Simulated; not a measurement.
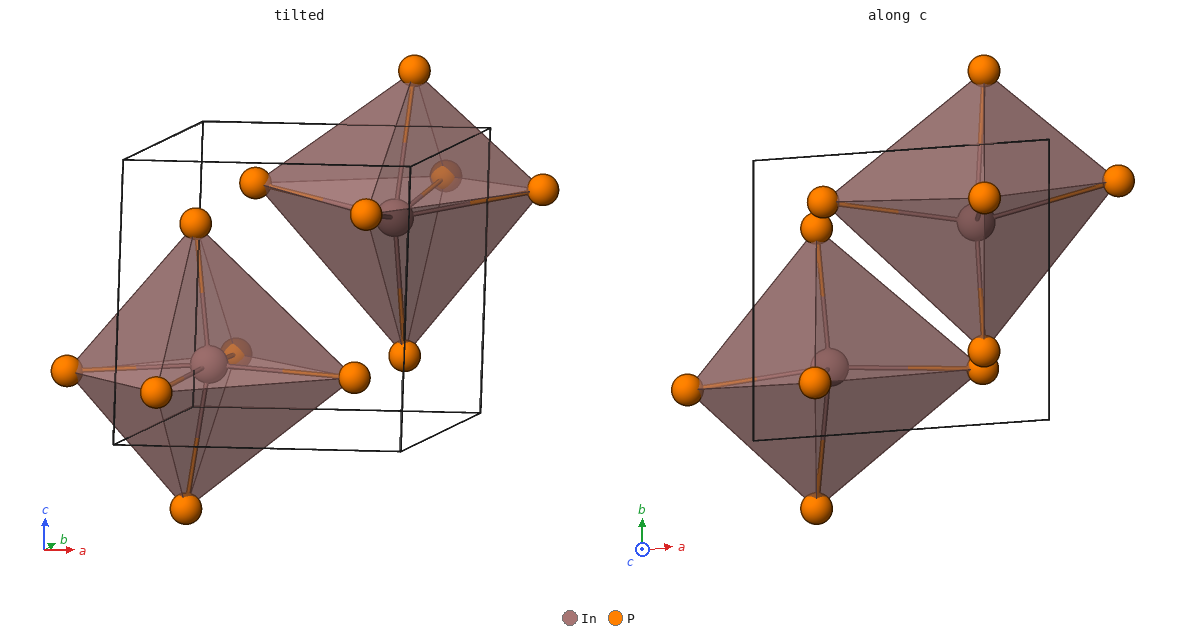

A polyhedral rendering, viewed slightly off an axis and along the c axis. Lines trace the edges of the simulation cell. Some atoms of the next cells are drawn as well.

Full input:
```yaml
crystal:
  lattice:
    - [3.9439349708, 2.4132094951, 3.4820291196]
    - [-3.7458102635, 2.0591021254, 3.489046574]
    - [-0.2076036242, -4.4199476688, 3.4519653282]
  atoms:
    - { symbol: In, position: [0.2565449702, 0.242488309, 0.2552083184] }
    - { symbol: In, position: [0.752808332, 0.7234421433, 0.7166065643] }
    - { symbol: P, position: [0.7795271179, 0.260877751, 0.7908629374] }
    - { symbol: P, position: [0.7812530652, 0.8073587015, 0.2213366695] }
    - { symbol: P, position: [0.2349350603, 0.833887239, 0.8109283083] }
    - { symbol: P, position: [0.2125494199, 0.7421957211, 0.2233891656] }
    - { symbol: P, position: [0.7752270947, 0.1986722219, 0.2267847298] }
    - { symbol: P, position: [0.2071549398, 0.1910779132, 0.7548833068] }
basis:
  ecutwfc: 500
kpoints:
  mp_grid: { grid: [6, 6, 6] }
hamiltonian:
  xc: r2scan
scf:
  occupations: { method: gaussian, width: 0.15 }
output:
  forces: true
  stress: true
  eigenvalues: true
```
Run as:
```sh
dft run input.yaml --threads 2 --pin off --max-ram 5120MiB --backend cpu --events-out ev --progress --plain --runs-dir out
```

Setup: unnamed code, DFT r2SCAN, scalar-relativistic, plane waves, PAW; a 500 eV plane-wave basis, a 6×6×6 mesh of k-points, Gaussian smearing of 0.15 eV, no spin polarisation.

> Predict the gap.

No gap: in this calculation bands cross the Fermi level.

> Would the cell expand or shrink if it could?

The computed pressure is -3.0 GPa (stretched: it would shrink). The stress isn't hydrostatic: its largest component is 6.7 GPa in size.

The structure comes from a structure as deposited in the Crystallography Open Database. The cell was then strained or its atoms displaced on purpose. It went into a calculation with the program.

At this level of theory the cell isn't at rest (force components up to 3.8 eV/Å), so its distances can differ from those at equilibrium, the more so the softer the solid.

The r2SCAN single point behind this (8 atoms in its input) took 43 s of wall time on 2 threads of virtual AMD Turin (Zen 5), with a peak memory of 1.2 GiB. The host was shared, and the program was a development build.
